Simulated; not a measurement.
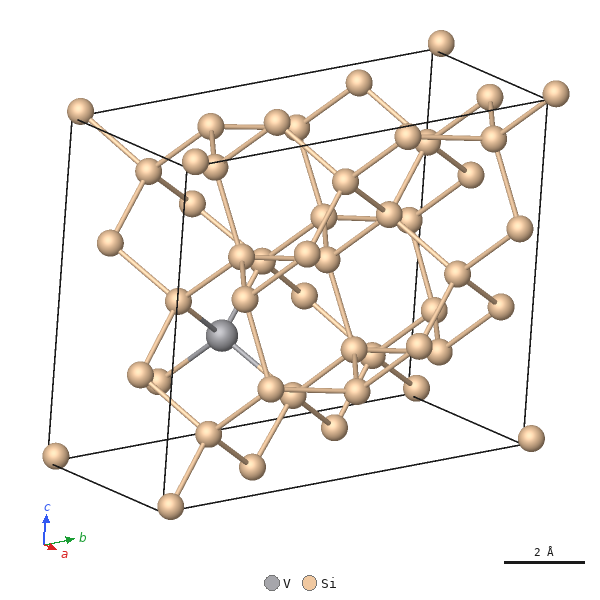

Shown here is a ball-and-stick view of the crystal, taken slightly off an axis. The edges of the supercell are marked. The host is Si, in a cell of 36 sites, and the cell is neutral.

**Where does the cell differ from the host, and how?**

Vanadium on a silicon site (a substitutional impurity). It is bonded to four Si in a tetrahedral arrangement at about 2.4 Å.

The numbers come from DFT PBE, scalar-relativistic, plane waves, PAW, using E_cut = 420 eV, a 2×2×2 k-point grid, Gaussian smearing of 0.02 eV, collinear spins.

**Is the defect magnetic?**

Yes, a net moment of 1.0 μB per cell in this solution.

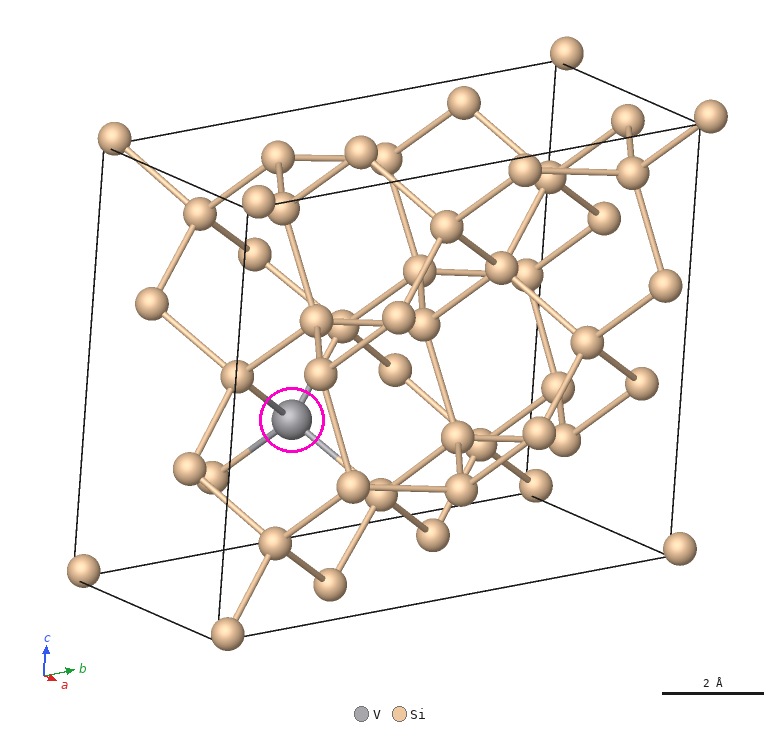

The same cell with a ring at the defect's site.

The atoms were relaxed in the host's cell with DFT PBE, scalar-relativistic, plane waves, PAW.

Time and hardware: the PBE relaxation behind this (36 atoms in its input) took 1.9 min on 4 threads of Arm Neoverse V2, with a peak memory of 2 GiB. The machine was shared, and the program was a development build.
